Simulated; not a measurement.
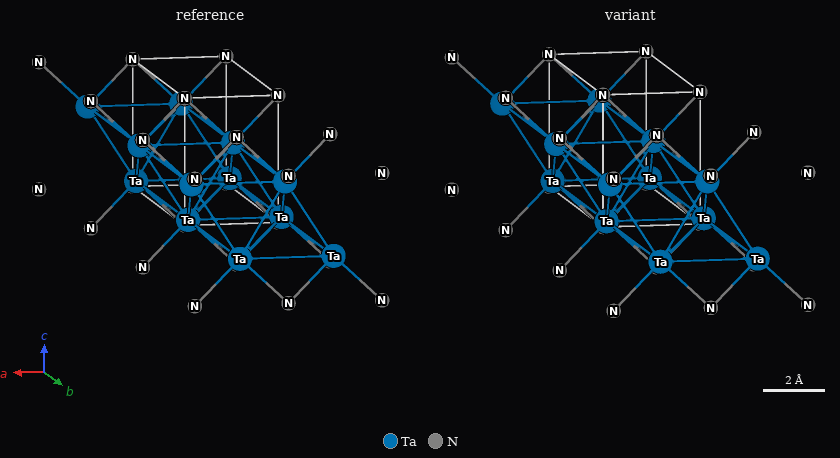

Left: a symmetric starting cell of Ta2N. Right: the same structure after one change, at the same scale. Style: ball-and-stick. Shown: the cell of the calculation, repeated 2 × 3 × 1 with one cell outlined, from a free direction.

Level of theory: DFT r2SCAN, scalar-relativistic, plane waves, PAW. Settings: plane-wave cutoff 500 eV; k-point mesh 15 × 15 × 10; occupations gaussian; smearing width 0.1 eV; no spin polarisation.

**What was changed?**

All lengths are scaled by +3.8 % (volume +12.0 %), the atoms keeping their fractional coordinates. No relaxation follows. The starting cell wasn't computed here and needn't be at equilibrium, so the pressure needn't be due to the change alone.

**What does the change do?**

The pressure is −29.7 GPa (not all of it need come from the change, since the unchanged cell can be under pressure at this level too). The principal stresses (compression positive) are −28.6 GPa along c and −30.3 GPa across it. The largest forces, 0.47 eV/Å, act on 2 Ta atoms of the calculation's cell. Among the bonded contacts that change: Ta–Ta 3.113 → 3.233 Å, Ta–Ta 3.063 → 3.181 Å, Ta–Ta 2.990 → 3.105 Å, N–Ta 2.184 → 2.268 Å. The space group stays P-3m1 (No. 164).

Run time: the r2SCAN single point behind this (3 atoms in its input) took 70 s of wall time on one thread (processor not recorded). Command: `dft run input.yaml --threads 1 --pin off --max-ram 1331MiB --backend cpu --events-out ev --progress --plain --runs-dir out`. The program was a development build.
